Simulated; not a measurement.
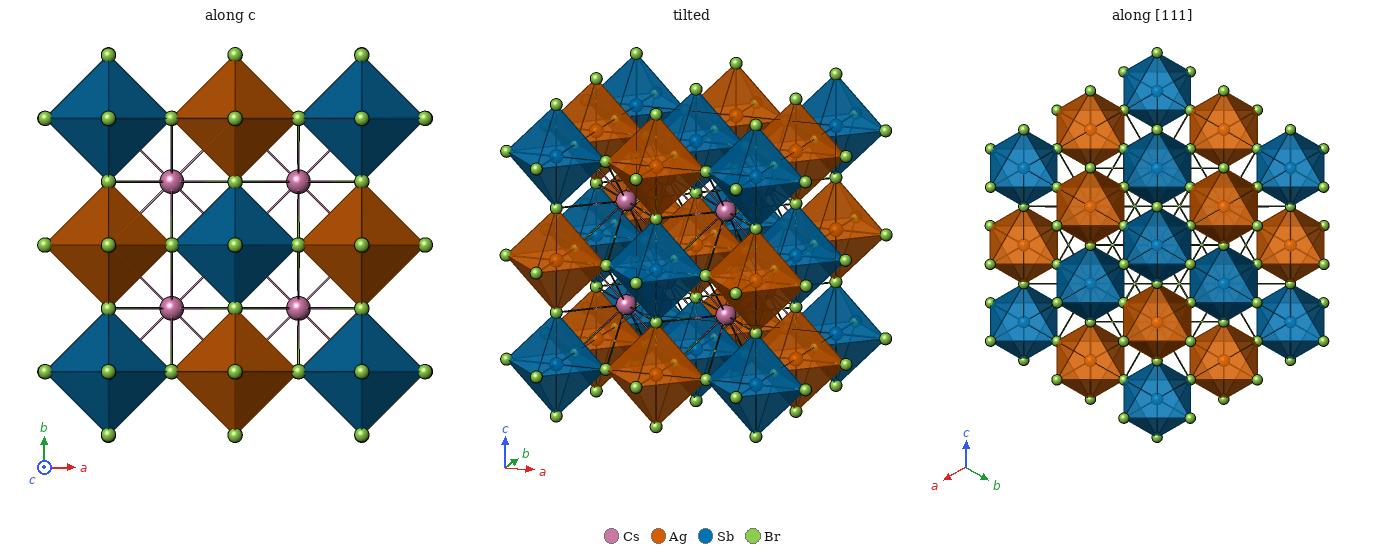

The structure above is drawn in polyhedral style and viewed along the c axis, slightly off an axis and along [111]. One conventional unit cell is framed, with atoms on its boundary repeated. Some atoms of the next cells are drawn as well.

Lattice: a = 11.378 Å, b = 11.378 Å, c = 11.378 Å, α = 90.00°, β = 90.00°, γ = 90.00°.

The composition is Cs₂AgSbBr₆.

### Identify the Bravais lattice.

Face-centred cubic.

### State the space group and its number.

Fm-3m (No. 225), with Cs on 8c, Ag on 4b, Sb on 4a and Br on 24e.

### In how many dimensions do the bonds extend?

The bonds build a three-dimensional framework.

### How are the polyhedra built and linked?

The polyhedra are AgBr6 octahedra and SbBr6 octahedra; they share corners.

Its origin is a structure listed in the Materials Project. Earlier steps of the study may have refined or changed the cell and positions. A calculation with the program used it as input.

Time and hardware: the PBE single point with spin-orbit coupling behind this (10 atoms in its input) took 9 min of wall time on 2 threads of Intel Xeon at 2.5 GHz (Skylake/Cascade Lake), with a peak memory of 3.3 GiB. The host was shared, and the program was a development build.
